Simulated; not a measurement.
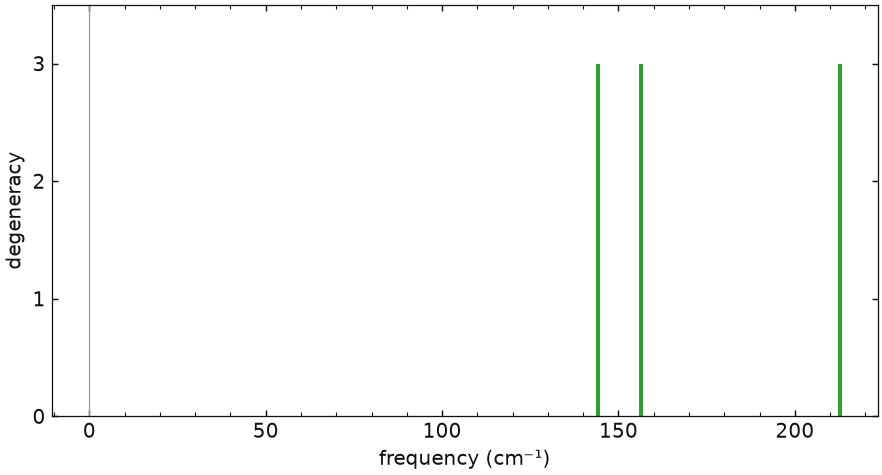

Plotted: zone-centre optical phonon frequencies (the three acoustic modes are left out) for Ni₃Sn, space group Fm-3m (No. 225).

Starting cell:
```xyz
4
Lattice="0.0000 2.9925 2.9925 2.9925 0.0000 2.9925 2.9925 2.9925 0.0000" Properties=species:S:1:pos:R:3 pbc="T T T"
Ni    2.9925    2.9925    2.9925
Ni    1.4963    1.4963    1.4963
Ni    4.4888    4.4888    4.4888
Sn    0.0000    0.0000    0.0000
```

Calculation: harmonic phonon frequencies at the zone centre with atoms at rest in the given cell, without the long-range term of polar modes, the three translations left out, imaginary frequencies are negative; plane waves with PAW datasets, Γ-centred k mesh. Level: PBE, no spin polarisation.

- wave cutoff: 420 eV
- k mesh: 12×12×12
- occupations: Fermi–Dirac
- smearing width: 0.15 eV
- volume relative to the relaxed cell: 1.02
- phonon method: linear response

> What do the frequencies say about stability?

No frequency is imaginary, so the structure is stable to these displacements (zone-boundary modes weren't tested here).

> What is the highest frequency?

The highest mode lies at 212.8 cm⁻¹.

> List the optical modes with their degeneracies.

144.3 (×3), 156.4 (×3), 212.8 (×3) cm⁻¹.

Caveats: metal sensitive to the k mesh; no spin polarisation, a magnetic state may lie lower.

The PBE phonon run behind this took 1.8 min (wall time) on 2 threads of Intel Xeon at 2.7 GHz, with a peak memory of 1.5 GiB. Command: `dft run input.yaml --threads 2 --pin off --max-ram 7168MiB --backend cpu --events-out ev --progress --plain --runs-dir out`. The host was shared, so the time is rough. The program was a development build.
